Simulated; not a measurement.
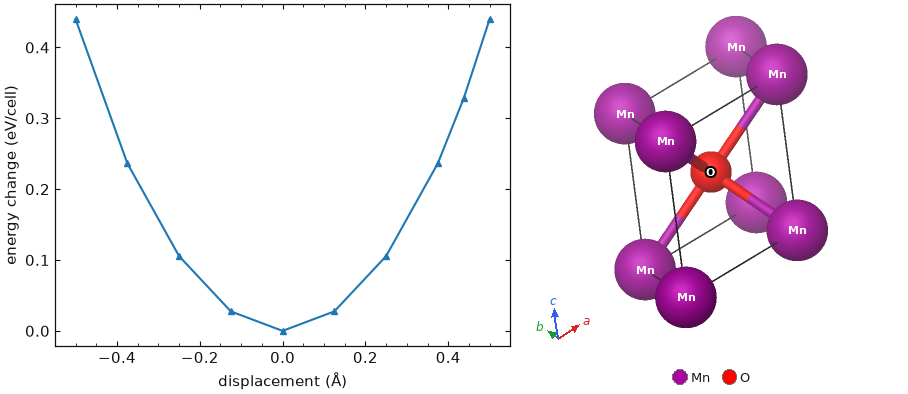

The figure shows the energy change against displacement for MnO, space group Fm-3m (No. 225). The cell is drawn beside the plot.

The given structure:
```xyz
2
Lattice="0.0000 2.2220 2.2220 2.2220 0.0000 2.2220 2.2220 2.2220 0.0000" Properties=species:S:1:pos:R:3 pbc="T T T"
Mn    0.0000    0.0000    0.0000
O     2.2220    2.2220    2.2220
```

How it was computed, with an electronic-structure code: all atoms of one element of a crystal moved along a line, all else fixed, by plane-wave density functional theory with PAW datasets, free energies less that of the undisturbed cell; scalar-relativistic. Level: PBE, collinear spin.

- wave cutoff: 420 eV
- k mesh: 18×18×18
- occupations: Gaussian
- smearing width: 0.15 eV
- k shift: (0, 0, 0) (mesh steps)
- start: as given
- moved element: O
- direction: (0, −0.7071, −0.7071) (Cartesian unit vector)

The points at displacement −0.375, −0.125, 0.25 and 0.5 follow from computed ones by symmetry.

> Does the undistorted structure sit at the bottom of the curve?

Yes: the energy rises on both sides of the starting structure, which is therefore a minimum along this path.

Limits of the calculation: reference crystal is not relaxed; state may not be the lowest.

The computed values:

| displacement (Å) | energy change (eV/cell) |
| --- | --- |
| −0.5000 | 0.4399 |
| −0.3750 | 0.2365 |
| −0.2500 | 0.1055 |
| −0.1250 | 0.0275 |
| 0.0000 | 0.0000 |
| 0.1250 | 0.0275 |
| 0.2500 | 0.1055 |
| 0.3750 | 0.2365 |
| 0.4375 | 0.3282 |
| 0.5000 | 0.4399 |

Time and hardware: 6 of the runs behind this (PBE single point; inputs of 2 atoms) took 14 s to 2 min of wall time each (median 1.8 min), on one thread of Arm Neoverse V1. Launch command: `dft run input.yaml --threads 1 --pin off --max-ram 2560MiB --backend cpu --events-out ev --progress --plain --runs-dir out`. The hosts were shared, and the program was a development build.
